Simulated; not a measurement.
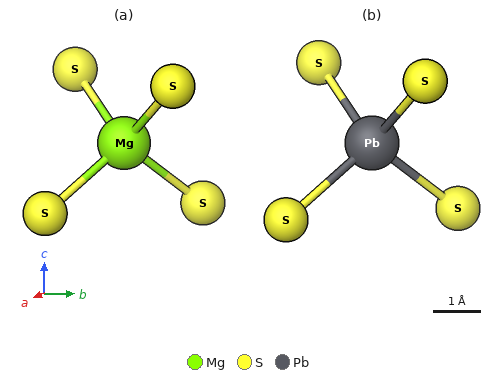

Left: perfect MgS. Right: the same region with one point defect, after relaxing the atoms in a supercell of 32 sites. A ball-and-stick model of the atoms within 3.3 Å of one point, seen slightly off an axis.

Computed with DFT PBE, scalar-relativistic, plane waves, PAW. Settings: plane-wave cutoff 420 eV; k-point mesh 2 × 2 × 2; occupations gaussian; smearing width 0.01 eV; mesh shifted by (0.5, 0.5, 0.5); collinear spin. The cell is small and the k-mesh coarse, so the numbers are rough. A uniform background neutralises the charged cell. The axes drawn are those of the host's conventional cell.

**What kind of defect was made?**

A magnesium atom is replaced by lead.

The charge state of the cell is +1.

**What does the relaxation do around it?**

In the host the Mg atom has 4 S at 2.47 Å; the Pb atom ends with 4 S at 2.69 Å. Of the host's atoms, a sulfur atom moves furthest from its site, by 0.22 Å. The cell's net moment is 1.00 μB.

Wall times with 32 atoms in the input, where recorded: PBE single point, 11 s; PBE relaxation, 99 s. They ran on 4 threads of Arm Neoverse V1. This isn't a like-for-like benchmark. The machines were shared, so the times are rough. The program was a development build.
